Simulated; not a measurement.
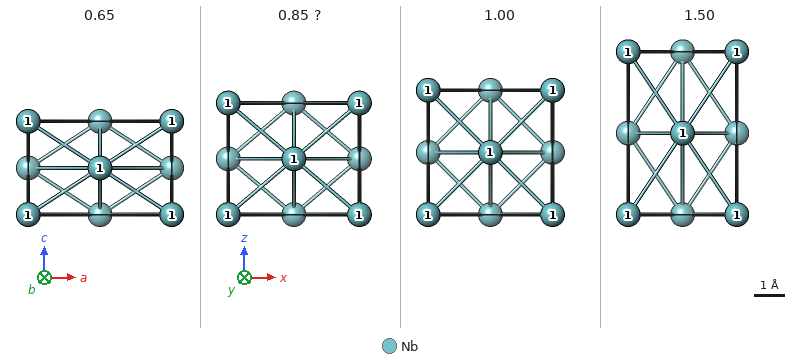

Energy scan for solid Nb (Fm-3m), in which the ratio of the cell's length along z to its lengths across, counted as 1 for the reference, is changed at fixed volume (a tetragonal or Bain path), with the atoms kept at their fractional coordinates. x, y and z are the Cartesian axes of the input. A ball-and-stick model of the conventional cell (4 times the calculation's cell), seen along the b axis. Lengths and directions refer to the drawn axes.

These are results of DFT PBEsol, scalar-relativistic, plane waves, PAW, not measurements. Set-up: plane-wave cutoff 420 eV; k-point mesh 22 × 22 × 22; occupations gaussian; smearing width 0.15 eV; no spin polarisation. Energies (free energies at the smearing named) are counted from the cell as listed in its source, which wasn't relaxed.

| axial ratio over its reference value | E − E(ref) (meV/atom) |
| --- | --- |
| 0.650 | −286 |
| 0.707 | −309 |
| 0.780 | −269 |
| 0.850 | ? |
| 0.920 | −64 |
| 0.960 | −17 |
| 1.000 | 0 |
| 1.050 | −22 |
| 1.100 | −69 |
| 1.200 | −157 |
| 1.300 | −175 |
| 1.414 | −105 |
| 1.500 | 4 |

Fill in the missing row.

Answer. A straight line between the two neighbours gives −167 meV/atom. A cubic through the four nearest rows (0.707, 0.780, 0.920, 0.960) gives, with Lagrange weights, (−0.1370)(−309) + (0.5986)(−269) + (0.9231)(−64) + (−0.3847)(−17) = −171 meV/atom. The calculation gives −173 meV/atom, so the cubic is 2 meV/atom too high and the straight line 6 meV/atom too high, as the curve bends upwards here.

The whole profile:

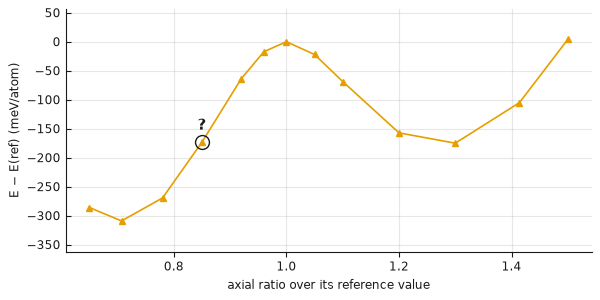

Run times: 12 of the runs behind this (PBEsol single point) needed 4.2 to 14 s of wall time each (median 10 s), on one thread of Arm Neoverse V1. Launch command: `dft run input.yaml --threads 1 --pin off --max-ram 2560MiB --backend cpu --events-out ev --progress --plain --runs-dir out`. The hosts were shared with other jobs. The program was a development build.
